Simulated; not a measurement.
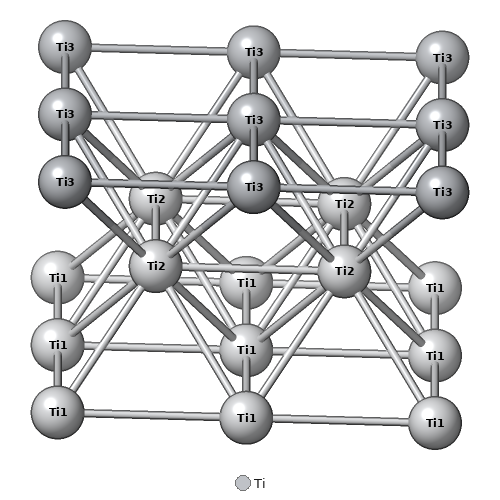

The system is O on a Ti(100) slab cut from the Fm-3m phase, its upper half relaxed before the scan (3 atoms of substrate and one adsorbate in a 1 × 1 cell); the picture shows it without the atoms that are moved over the map. O is moved over the surface cell; relaxed at each place: the height of the adsorbate's atoms; substrate rigid; the origin of the map has the adsorbate above Ti3. Places are given modulo a cell vector. The map is drawn in real space over the plane of the surface. The grid has 6 × 6 points; 10 points were computed and 26 follow by symmetry. Energies are in eV, from the lowest grid point. With one adsorbate in each 1 × 1 cell, its nearest image is 2.9 Å away, so neighbouring adsorbates interact. The runs have no spin polarisation; a magnetic state may lie lower. Method: DFT PBE, scalar-relativistic, plane waves, PAW. Settings: cutoff 420 eV, k-mesh 9×9×1, gaussian smearing 0.1 eV, no spin polarisation.

Range: position of O4 along the first surface vector from 0.000 to 0.833; position of O4 along the second surface vector from 0.000 to 0.833.

### What will the energy surface look like?

The lowest grid point is at a fourfold hollow over a second-layer Ti atom, (3/6, 3/6) of the cell vectors. The highest grid point, the top site over a surface Ti atom, (0/6, 0/6) of the cell vectors, lies 3.40 eV above the lowest. On the interpolated surface the easiest way out of the lowest well to its copy in the next cell or period passes a barrier of about 1.5 eV. At the lowest point the adsorbate has 4 Ti at 2.10 Å as nearest neighbours, at the highest 1 Ti at 1.61 Å. Its relaxed height above the top atom is 0.42 Å at the lowest and 1.61 Å at the highest point.

```
second ↓, first →   0/6   1/6   2/6   3/6   4/6   5/6
              5/6  3.18  3.01  2.44  1.46  2.44  3.01
              4/6  2.48  2.44  2.00  0.86  2.00  2.44
              3/6  1.45  1.46  0.86  0.00  0.86  1.46
              2/6  2.48  2.44  2.00  0.86  2.00  2.44
              1/6  3.18  3.01  2.44  1.46  2.44  3.01
              0/6  3.40  3.18  2.48  1.45  2.48  3.18
```

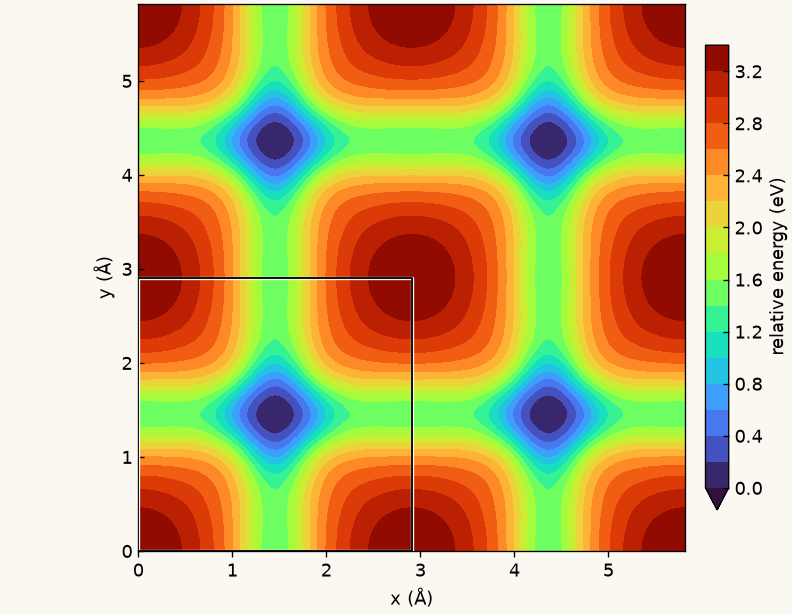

In the figure: filled contours, the outline of one cell of the 2 × 2 shown. Between grid points the surface is interpolated.

Each point was launched as `dft run input.yaml --threads 1 --pin off --max-ram 3072MiB --backend cpu --events-out ev --progress --plain --runs-dir out`. Time for the 10 points that were run: 8.6 min on 1 thread of AMD EPYC 7R43 64-Core Processor (Zen 3), on a shared host.
